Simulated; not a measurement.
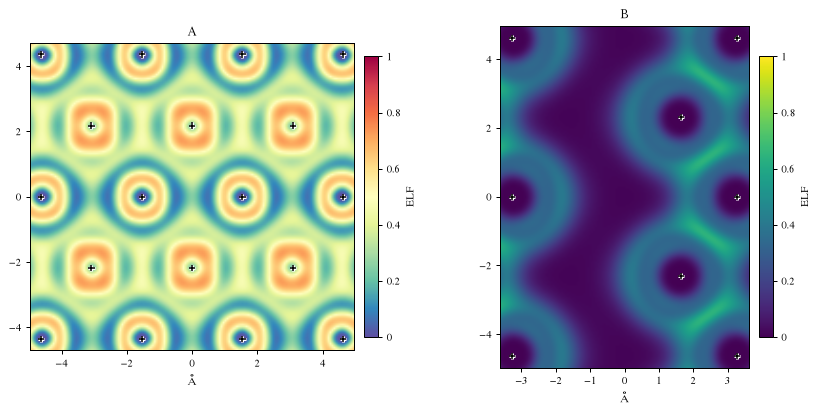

The electron localisation function of 2 systems, each on a plane through atoms (crosses mark nuclei in the plane).

All numbers below come from DFT PBEsol, scalar-relativistic, plane waves, PAW.

System 1: Sn, the (101) plane of the conventional cell. Space group Fd-3m.

```
CELL_PARAMETERS angstrom
6.54156 0.00000 0.00000
0.00000 6.54156 0.00000
0.00000 0.00000 6.54156
ATOMIC_POSITIONS crystal
Sn 0.00000 0.00000 0.00000
Sn 0.50000 0.50000 0.00000
Sn 0.50000 0.00000 0.50000
Sn 0.00000 0.50000 0.50000
Sn 0.25000 0.25000 0.25000
Sn 0.75000 0.75000 0.25000
Sn 0.75000 0.25000 0.75000
Sn 0.25000 0.75000 0.75000
```

System 2: TiOs, the (101) plane of the conventional cell. Space group Pm-3m; changed on purpose from its base cell (volume × 1.02, shape and atoms relaxed); computed pressure about −5 GPa in this cell; computed without spin polarisation.

Question: Which map belongs to which system?

Answer: Panel A is system 2, TiOs: the plane holds Ti and Os. Ti–Os (2.67 Å): the ELF is about 0.35 at the midpoint. Panel B is system 1, Sn: the plane holds Sn. Sn–Sn (2.83 Å): the ELF peaks at about 0.65 between the atoms.

Wall times with 2 atoms in the input: PBEsol single point, 2.2 s on one thread of Intel Xeon 6975P-C (Granite Rapids); PBEsol cell relaxation, 22 s on one thread of Intel Xeon Platinum 8375C (Ice Lake). Each time covers all that its run computed. The hosts were shared with other jobs. The program was a development build.
